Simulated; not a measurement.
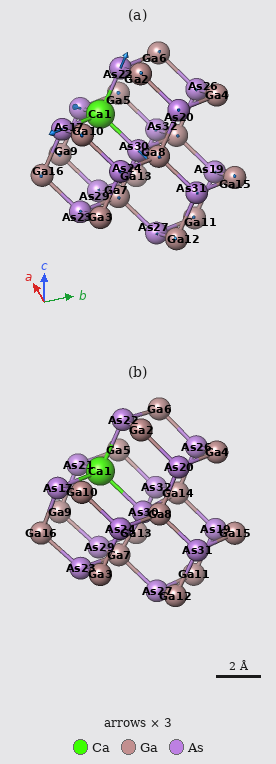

The structure of a defect cell of composition CaGa$_{15}$As$_{16}$ before (top) and after (bottom) a relaxation, at one scale. The blue arrows give the displacements, 3 times their true length.

A ball-and-stick model of the atoms within 5.0 Å of the atom that moves most (axes of the conventional cell (2 times the calculation's cell) (origin shifted)), seen from a free direction. Lengths and directions refer to the drawn axes.

Level of theory: DFT PBEsol, scalar-relativistic, plane waves, PAW.

Input file:
```yaml
crystal:
  lattice:
    - [5.6578590329, 5.6578590329, -5.6578590329]
    - [-5.6578590329, -5.6578590329, -5.6578590329]
    - [-5.6578590329, 5.6578590329, 5.6578590329]
  atoms:
    - { symbol: Ca, position: [0.25, 0.5, 0.25], spin: 0.2 }
    - { symbol: Ga, position: [0.5, 0.25, 0.25] }
    - { symbol: Ga, position: [0.75, 0.0, 0.25] }
    - { symbol: Ga, position: [0.75, 0.5, 0.75] }
    - { symbol: Ga, position: [0.0, 0.5, 0.5] }
    - { symbol: Ga, position: [0.25, 0.25, 0.5] }
    - { symbol: Ga, position: [0.5, 0.0, 0.5] }
    - { symbol: Ga, position: [0.75, 0.75, 0.5] }
    - { symbol: Ga, position: [1.0, 0.75, 0.25] }
    - { symbol: Ga, position: [0.5, 0.5, 0.0] }
    - { symbol: Ga, position: [0.75, 0.25, 0.0] }
    - { symbol: Ga, position: [0.0, 0.25, 0.75] }
    - { symbol: Ga, position: [0.25, 1.0, 0.75] }
    - { symbol: Ga, position: [0.5, 0.75, 0.75] }
    - { symbol: Ga, position: [0.0, 0.0, 0.0] }
    - { symbol: Ga, position: [0.25, 0.75, 0.0] }
    - { symbol: As, position: [0.25, 0.5, 0.0], spin: 0.2 }
    - { symbol: As, position: [0.5, 0.25, 0.0] }
    - { symbol: As, position: [0.75, 0.0, 0.0] }
    - { symbol: As, position: [0.75, 0.5, 0.5] }
    - { symbol: As, position: [0.0, 0.5, 0.25], spin: 0.2 }
    - { symbol: As, position: [0.25, 0.25, 0.25], spin: 0.2 }
    - { symbol: As, position: [0.5, 0.0, 0.25] }
    - { symbol: As, position: [0.75, 0.75, 0.25] }
    - { symbol: As, position: [0.0, 0.75, 0.0] }
    - { symbol: As, position: [0.5, 0.5, 0.75] }
    - { symbol: As, position: [0.75, 0.25, 0.75] }
    - { symbol: As, position: [0.0, 0.25, 0.5] }
    - { symbol: As, position: [0.25, 0.0, 0.5] }
    - { symbol: As, position: [0.5, 0.75, 0.5], spin: 0.2 }
    - { symbol: As, position: [0.0, 0.0, 0.75] }
    - { symbol: As, position: [0.25, 0.75, 0.75] }
  host:
    lattice:
      - [0.0, 2.8289295164, 2.8289295164]
      - [2.8289295164, 0.0, 2.8289295164]
      - [2.8289295164, 2.8289295164, 0.0]
    atoms:
      - { symbol: Ga, position: [0.0, 0.0, 0.0] }
      - { symbol: As, position: [0.25, 0.25, 0.25] }
basis:
  ecutwfc: 420
  xc_grid: 2
kpoints:
  mp_grid: { grid: [2, 2, 2], shift: [0.5, 0.5, 0.5] }
hamiltonian:
  xc: pbesol
scf:
  occupations: { method: gaussian, width: 0.02 }
  lower_state_search: "off"
output:
  forces: true
  stress: false
  eigenvalues: true
  populations: true
  charged_corrections:
    defect_position: [0.25, 0.5, 0.25]
    epsilon: [[16.1865, 0.0, 0.0], [0.0, 16.1865, 0.0], [0.0, 0.0, 16.1865]]
  write_density: true
  write_potential: true
  elf: true
  volumetric_format: npy
magnetization:
  spin_polarized: true
relax:
  adjacent_minimum: "off"
  f_tol: 0.03
  max_steps: 40
```

Command:
```bash
dft run input.yaml --threads 8 --pin off --max-ram 16384MiB --backend cpu --events-out ev --progress --plain --runs-dir out
```

Question: What changed between the two?

Answer: The largest moves, 0.29 Å, are those of As17, As21, As22 and As30. As30 goes along [−1 1 −1]. By element the largest moves are As 0.29 Å, Ga 0.06 Å. Ca stays in place. The cell stays as it was. Near-neighbour distances that change, for instance: Ca1–As17 2.450 → 2.742 Å, Ga10–As17 2.450 → 2.406 Å, Ga13–As29 2.450 → 2.423 Å, Ga14–As19 2.450 → 2.435 Å. Among the angles between lasting bonds that change: As27–Ga7–As30 109.5° → 103.7°, Ca1–As30–Ga7 109.5° → 104.0°, Ga7–As30–Ga8 109.5° → 114.4°. Over 2 accepted moves (3 points after the start) the energy falls by 1.547 eV per cell of the calculation. Largest force component: 1.7 eV/Å at the start, 0.015 eV/Å at the end. 1 step only repeated the SCF at the same geometry.

The PBEsol relaxation behind this (32 atoms in its input) took 1.9 min of wall time on 8 threads of Arm Neoverse V1, with a peak memory of 3.8 GiB. The machine was shared, and the program was a development build.
